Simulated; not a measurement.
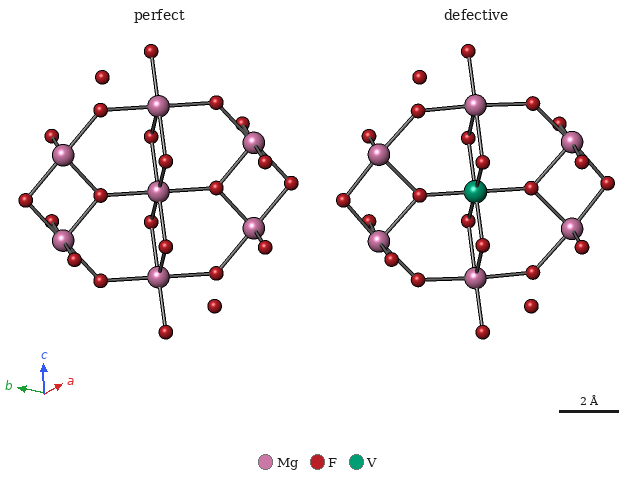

Left: perfect MgF$_{2}$. Right: the same region with one point defect, after relaxing the atoms in a supercell of 48 sites. Style: ball-and-stick. Shown: the atoms within 5.4 Å of one point, in a slice 4.2 Å thick across the line of sight, from a free direction.

Level of theory: DFT PBE, scalar-relativistic, plane waves, PAW. Set-up: plane-wave cutoff 420 eV; k-point mesh 2 × 2 × 2; occupations gaussian; smearing width 0.01 eV; mesh shifted by (0.5, 0.5, 0.5); collinear spin. The cell is small and the k-mesh coarse, so the numbers are rough. A uniform background neutralises the charged cell. The axes drawn are those of the host's conventional cell.

What kind of defect was made?

A magnesium atom is replaced by vanadium.

The charge state of the cell is +1.

How does the lattice respond?

In the host the Mg atom has 6 F at 2.02 Å; the V atom ends with 6 F at 1.94 to 1.98 Å. Of the host's atoms, a fluorine atom moves furthest from its site, by 0.07 Å. The cell's net moment is 2.00 μB.

One of the runs behind this, the PBE single point (48 atoms in its input), took 11 s of wall time on 4 threads of AMD EPYC 7R43 (Zen 3), with a peak memory of 2 GiB. The machine was shared, and the program was a development build.
